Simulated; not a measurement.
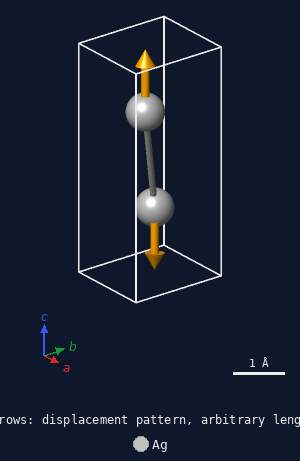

One vibrational mode of a crystal of Ag relaxed at 3 GPa at the zone centre. The orange arrows are the displacements of the atoms (eigenvector over the root of the mass), of arbitrary overall length and sign. A ball-and-stick model of the cell of the calculation, seen slightly off an axis.

The calculation used DFT PBEsol, scalar-relativistic, plane waves, PAW.

Input
```yaml
crystal:
  lattice:
    - [2.8416303554, 0.0, 0.0]
    - [-1.4208151777, 2.4609240759, 0.0]
    - [0.0, 0.0, 4.6622240923]
  atoms:
    - { symbol: Ag, position: [0.3333333333, 0.6666666667, 0.25] }
    - { symbol: Ag, position: [0.6666666667, 0.3333333333, 0.75] }
basis:
  ecutwfc: 420
kpoints:
  mp_grid: { grid: [18, 18, 10] }
hamiltonian:
  xc: pbesol
scf:
  occupations: { method: fermi_dirac, width: 0.15 }
output:
  eigenvalues: true
phonons:
  method: dfpt
  eigenvectors: true
```

Launched with:
```bash
dft run input.yaml --threads 1 --pin off --max-ram 3072MiB --backend cpu --events-out ev --progress --plain --runs-dir out
```

The frequencies depend somewhat on the k-mesh and the smearing.

Q: Give the symmetry, activity and frequency of this mode.

A: This is the B₁g mode at 188 cm⁻¹, the highest optical level, silent by symmetry (neither infrared- nor Raman-active). All motion is along c; atoms of one kind move against one another, with no net shift of their sublattice.

Timing: the PBEsol phonon run behind this took 58 s of wall time on one thread of Intel Xeon 6975P-C (Granite Rapids), with a peak memory of 1.3 GiB. The host was shared with other jobs. The program was a development build.
